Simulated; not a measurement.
Given this structure:

```cif
data_structure
_symmetry_space_group_name_H-M 'P 1'
_symmetry_Int_Tables_number 1
_cell_length_a 4.8678
_cell_length_b 4.9681
_cell_length_c 3.2572
_cell_angle_alpha 90.000
_cell_angle_beta 90.000
_cell_angle_gamma 90.000
_cell_volume 78.77
loop_
_atom_site_label
_atom_site_type_symbol
_atom_site_fract_x
_atom_site_fract_y
_atom_site_fract_z
_atom_site_occupancy
Zr1 Zr 0.00000 0.00000 0.00000 1
Zr2 Zr 0.50000 0.50000 0.50000 1
O1 O 0.30434 0.69239 0.00000 1
O2 O 0.19566 0.19239 0.50000 1
O3 O 0.80434 0.80761 0.50000 1
O4 O 0.69566 0.30761 0.00000 1
```

Question: Characterise the structure given above.

Answer: The structure is one of ZrO₂. Space group: Pnnm (No. 58). Lattice: primitive orthorhombic. Counting shared atoms by their share gives 2 Zr, 4 O, or 6 atoms. Zr is surrounded by six O in a distorted octahedral arrangement at 2.11 to 2.13 Å. O bonds to three Zr at 2.11 to 2.13 Å. Some metal-metal contacts may not be counted. The bonds build a three-dimensional framework.

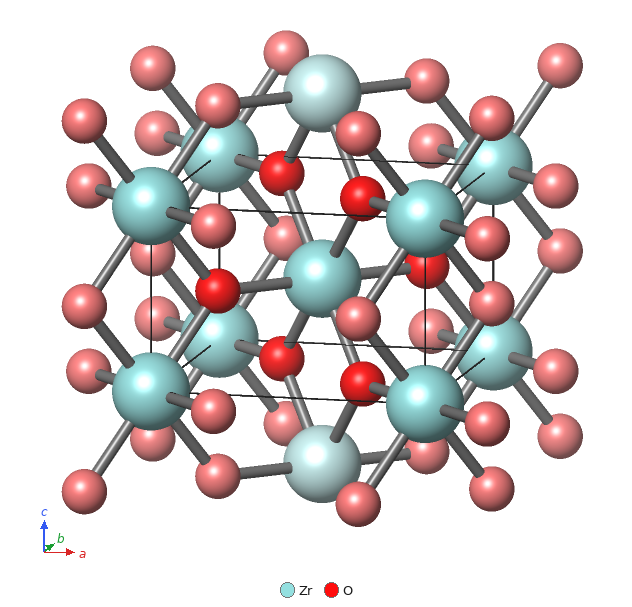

Ball-and-stick representation of a periodic structure, projected slightly off an axis. Thin lines show the conventional unit cell, with boundary atoms drawn in all their periodic places. Periodic images bonded to atoms of the box are shown as well, in fainter colours.

Its origin is a structure listed in the Materials Project. The cell was then strained or its atoms displaced on purpose. It was run through an electronic-structure code as a DFT input.

Run time: the PBE single point behind this (6 atoms in its input) took 6.3 s on 4 threads of Arm Neoverse N1, with a peak memory of 0.46 GiB. Command: `dft run input.yaml --threads 4 --pin off --max-ram 4608MiB --backend cpu --events-out ev --progress --plain --runs-dir out`. The host was shared with other jobs. The program was a development build.
